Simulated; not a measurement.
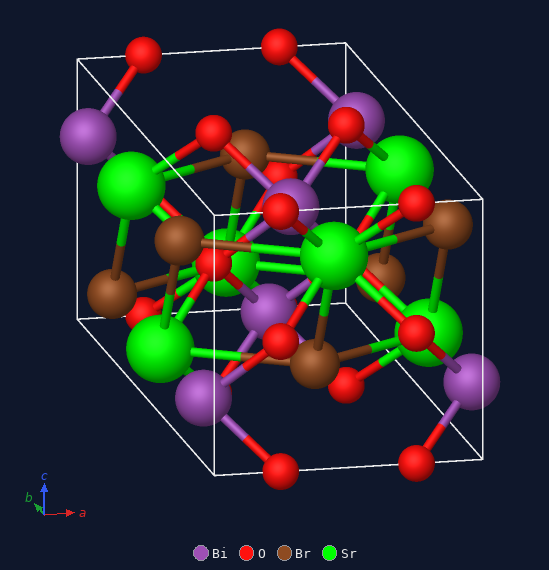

The figure gives a ball-and-stick picture of the atoms, viewed slightly off an axis. The conventional unit cell is outlined; an atom on or near a face, edge or corner is repeated at each equivalent position. Cell: a = 5.86 Å, b = 13.02 Å, c = 5.73 Å, α = 90.00°, β = 90.00°, γ = 90.00°.

Where the cell comes from: a structure as deposited in the Crystallography Open Database, scaled to 104.6 % of the listed volume. No relaxation was applied. It went into a calculation with the program.

Caption:

Formula: SrBiBrO₂. Space group: Cmcm (No. 63). Lattice: base-centred orthorhombic. Content of the cell: 4 Sr, 4 Bi, 4 Br, 8 O (Z = 4). The coordination shell of Bi holds four O at about 2.3 Å. Each O has two Bi and two Sr in a distorted tetrahedral arrangement (about 2.3 Å to Bi, 2.5 Å to Sr). Br is linked to four Sr in a tetrahedral arrangement at about 3.4 to 3.5 Å. Sr bonds to four O and four Br (about 2.5 Å to O, 3.4 to 3.5 Å to Br). With all bonds counted the structure is a three-dimensional framework. Leaving out the bonds to Sr, what remains is BiO2 chains along [001].

Method used: DFT, PAW plane waves, r2SCAN. It ran with plane waves up to 500 eV, k-points about 0.24 Å⁻¹ apart, Gaussian smearing of 0.15 eV, no spin polarisation.

Does it come out as a metal, or with a gap?

An insulator at this level, with a gap of 3.49 eV on the k-mesh.

Predict the Bader charges.

Sr +1.63 e; Bi +1.75 e; Br -0.81 e; O -1.28 e.

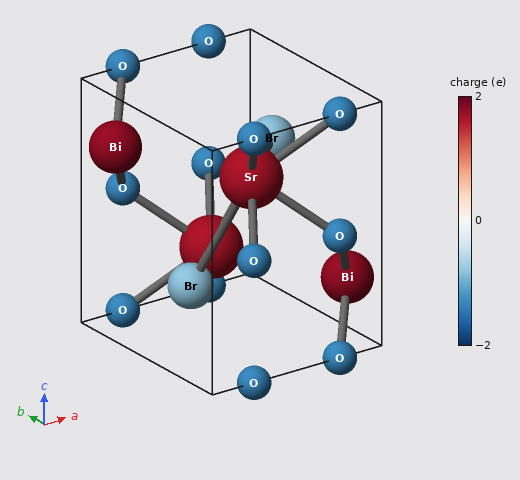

The atoms coloured by those charges. The run's cell of 10 atoms is drawn, so axes and origin can differ from the first picture.

Is this an equilibrium geometry for the method given?

No. The largest force is 1.43 eV/Å, on Bi and O. The pressure is -3.8 GPa, so the cell would contract. The stress isn't hydrostatic: its largest component is 5.4 GPa in size.

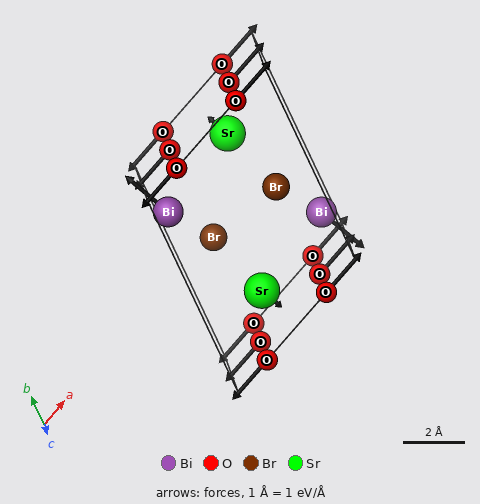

The forces as arrows. The run's cell of 10 atoms is drawn, so axes and origin can differ from the first picture.

Cost: the run behind this (10 atoms in its input) took 1.9 min on one thread (processor not recorded). The program was a development build.
